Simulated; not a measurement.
BiTeBr: several calculations on one system

**1. Relaxation**

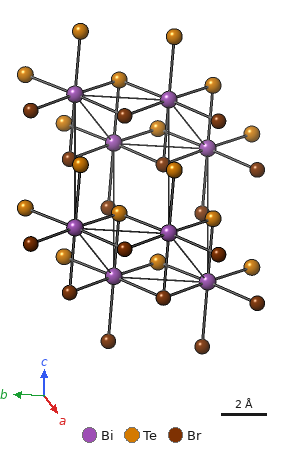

A crystal of BiTeBr (set up in P3m1), before the relaxation. Style: ball-and-stick. Shown: the cell of the calculation, from a free direction.

Case: biaxial strain in the a-b plane of -2.0 %; c and atoms relaxed.

All numbers below come from an electronic-structure code, DFT PBE, scalar-relativistic, plane waves, PAW.

Input
```yaml
crystal:
  lattice:
    - [4.2593653842, 0.0, 0.0]
    - [-2.1296826921, 3.6887186267, 0.0]
    - [0.0, 0.0, 7.3044519574]
  atoms:
    - { symbol: Bi, position: [0.0, 0.0, 0.0051322307] }
    - { symbol: Te, position: [0.3333333333, 0.6666666667, 0.2468993955] }
    - { symbol: Br, position: [0.6666666667, 0.3333333333, 0.7479683738] }
basis:
  ecutwfc: 420
kpoints:
  mp_grid: { grid: [9, 9, 4] }
hamiltonian:
  xc: pbe
scf:
  occupations: { method: gaussian, width: 0.02 }
output:
  forces: true
  stress: true
  eigenvalues: true
relax:
  adjacent_minimum: "off"
  f_tol: 0.008
  max_steps: 40
  cell: { stress_tol: 0.015, fix: [a, b, gamma] }
```

Question: Where does the relaxation end?

Answer: The atom that moves furthest relative to the cell is Br3 (0.007 Å along −c). Largest moves by element: Br 0.007 Å, Te 0.006 Å, Bi 0.001 Å. The drawn cell changes as follows: a = b unchanged at 4.259 Å, c 7.304 → 7.349 Å (+0.6 %); the volume changes by +0.6 %. Among the contacts that change: Bi1–Br3 3.095 → 3.106 Å, Bi1–Te2 3.028 → 3.037 Å. The space group stays P3m1 (No. 156). After 5 accepted moves (7 points after the start) the energy has fallen by 0.6 meV per atom. Largest force component: 0.12 eV/Å at the start, 0.0027 eV/Å at the end. Pressure: 1.04 GPa at the start and 0.68 GPa at the end. The line search rejected the trial step at point 1 of the run, counted from 0. At 1 point the geometry stayed and the basis and grid were re-selected for the new cell (energy shift of less than 0.05 meV per atom at most each time). The run took roughly 25 core-seconds on a shared host.

Step by step:

| step | E − E(0), meV/atom | largest force component, eV/Å | pressure, GPa | volume, Å³/atom | note |
| --- | --- | --- | --- | --- | --- |
| 0 | 0.00 | 0.1183 | 1.04 | 38.255 |  |
| 1 | 0.09 | 0.1605 | 0.40 | 38.297 | rejected |
| 2 | -0.53 | 0.0085 | 0.70 | 38.305 |  |
| 3 | -0.54 | 0.0011 | 0.70 | 38.329 |  |
| 4 | -0.53 | 0.0049 | 0.69 | 38.381 |  |
| 5 | -0.53 | 0.0060 | 0.68 | 38.444 |  |
| 6 | -0.52 | 0.0027 | 0.68 | 38.490 |  |
| 7 | -0.55 | 0.0027 | 0.68 | 38.490 | same geometry, new basis |

**2. Relaxation**

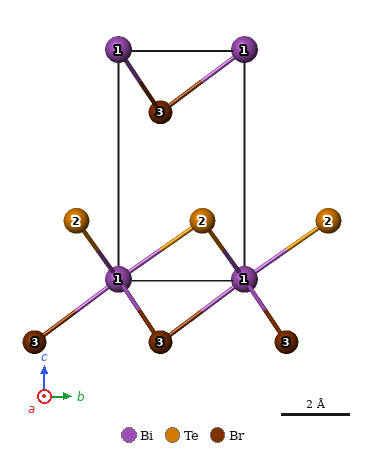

This is the input geometry for a relaxation of solid BiTeBr (set up in P3m1). Style: ball-and-stick. Shown: the cell of the calculation, along the a axis.

Computed with DFT PBE, scalar-relativistic, plane waves, PAW.

The input:
```yaml
crystal:
  lattice:
    - [4.3096251506, 0.0, 0.0]
    - [-2.1548125753, 3.7322448612, 0.0]
    - [0.0, 0.0, 6.80777322]
  atoms:
    - { symbol: Bi, position: [0.0, 0.0, 0.00614795] }
    - { symbol: Te, position: [0.33333333, 0.66666667, 0.26093199] }
    - { symbol: Br, position: [0.66666667, 0.33333333, 0.73292006] }
basis:
  ecutwfc: 420
kpoints:
  mp_grid: { grid: [9, 9, 4] }
hamiltonian:
  xc: pbe
scf:
  occupations: { method: gaussian, width: 0.02 }
output:
  forces: true
  stress: true
  eigenvalues: true
relax:
  adjacent_minimum: "off"
  f_tol: 0.005
  max_steps: 80
  cell: { stress_tol: 0.05 }
```

### Predict the outcome.

The atom that moves furthest relative to the cell is Br3 (0.11 Å along +c). By element the largest moves are Br 0.11 Å, Te 0.11 Å, Bi 0.01 Å. The drawn cell changes as follows: a = b 4.310 → 4.346 Å (+0.9 %), c 6.808 → 7.218 Å (+6.0 %); the volume changes by +7.8 %. Some distances before and after: Bi1–Te2 3.033 → 3.055 Å, Bi1–Br3 3.107 → 3.118 Å. The space group stays P3m1 (No. 156). The energy falls by 4.7 meV per atom in 5 accepted moves (6 points after the start). The largest force component goes from 0.11 to 0.00087 eV/Å. The pressure goes from 0.94 to 0.01 GPa. The SCF was repeated once at an unchanged geometry on a basis and grid sized afresh for the cell, which shifted the energy by 0.3 meV per atom at most.

The end point in the same view:

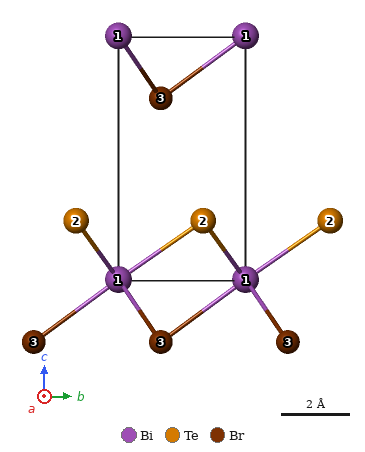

**3. Series**

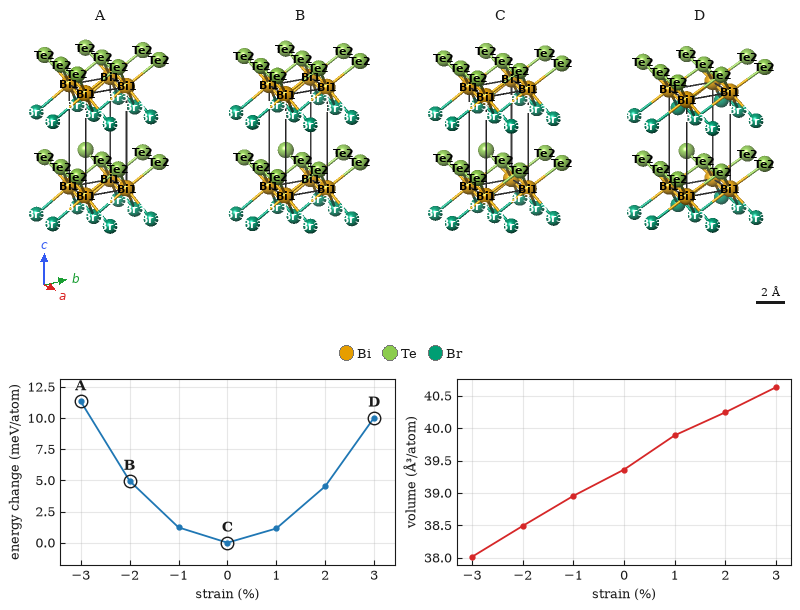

Members of a series of calculations on solid BiTeBr (set up in P3m1), marked on the first curve. The picture is a ball-and-stick view of the cell of the calculation, seen slightly off an axis.

Theory: DFT PBE, scalar-relativistic, plane waves, PAW. Set-up: plane-wave cutoff 420 eV; k-point mesh 9 × 9 × 4; occupations gaussian; smearing width 0.02 eV; no spin polarisation.

Question: Describe the series.

Answer: Biaxial strain in the a–b plane, c and atoms relaxed. A (strain −3.0 %): energy change 11.3 meV/atom, volume 38.01 Å³ per atom. B (strain −2.0 %): energy change 5.0 meV/atom, volume 38.49 Å³ per atom. C (strain 0.0 %): energy change 0.0 meV/atom, volume 39.36 Å³ per atom. D (strain 3.0 %): energy change 10.0 meV/atom, volume 40.63 Å³ per atom. The rest compares A with D. The volume changes by +6.9 %, with a = b 4.216 → 4.477 Å (+6.2 %), c 7.409 → 7.023 Å (−5.2 %). Near-neighbour distances before and after: Bi–Te 3.029 → 3.083 Å, Bi–Br 3.101 → 3.139 Å.
